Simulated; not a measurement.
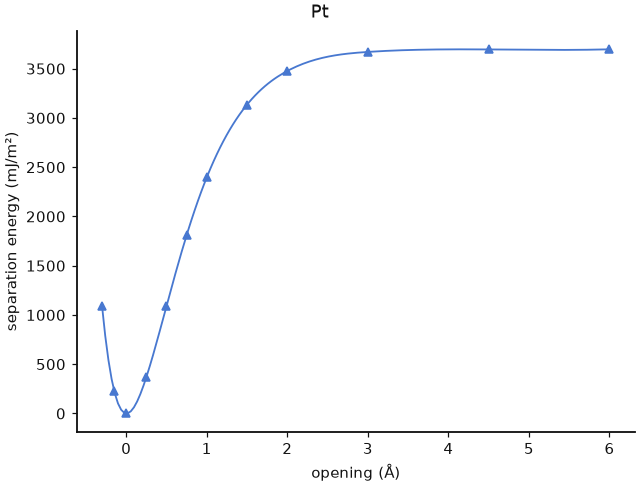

Plotted: separation energy against opening for Pt, space group Fm-3m (No. 225).

The given structure:
```xyz
6
Lattice="1.9579 -1.9579 0.0000 1.9579 0.0000 -1.9579 7.8316 7.8316 7.8316" Properties=species:S:1:pos:R:3 pbc="T T T"
Pt    3.2630   -0.6528   -0.6528
Pt    7.1788    7.1788    7.1788
Pt    3.2630    1.3051    1.3051
Pt    7.1788    3.2630    3.2630
Pt    3.2630    3.2630    3.2630
Pt    7.1788    5.2209    5.2209
```

Calculation: rigid opening of a crystal across a plane by lengthening cell vector c along the normal, one cut a cell, unrelaxed, by plane-wave density functional theory with PAW datasets, free energies less that of the undisturbed cell; scalar-relativistic. Level: PBEsol, no spin polarisation.

| setting | value |
| --- | --- |
| wave cutoff | 420 eV |
| k mesh | 19×19×4 |
| occupations | Gaussian |
| smearing width | 0.15 eV |
| k shift | (0, 0, 0) (mesh steps) |
| start | as given |
| height of the cut | 0 (fraction of cell vector c) |

From this curve and the settings, what does the calculation give for the traction at the same points?

The traction goes from −85 GPa at opening −0.30 Å to 0 GPa at 6.00 Å, not monotonically, with a high of 30 GPa at 0.50 Å.

| opening (Å) | traction (GPa) |
| --- | --- |
| −0.30 | −85 |
| −0.15 | −33 |
| 0.00 | 0 |
| 0.25 | 25 |
| 0.50 | 30 |
| 0.75 | 27 |
| 1.00 | 20 |
| 1.50 | 10 |
| 2.00 | 4 |
| 3.00 | 1 |
| 4.50 | 0 |
| 6.00 | 0 |

Keep in mind: reference crystal is not relaxed.

Time and hardware: 12 of the runs behind this (PBEsol single point; inputs of 6 atoms) took 8.6 to 17 s of wall time each (median 11 s), on 2 threads of Intel Xeon 6975P-C (Granite Rapids). Launch command: `dft run input.yaml --threads 2 --pin off --max-ram 5120MiB --backend cpu --events-out ev --progress --plain --runs-dir out`. The hosts were shared with other jobs. The program was a development build.
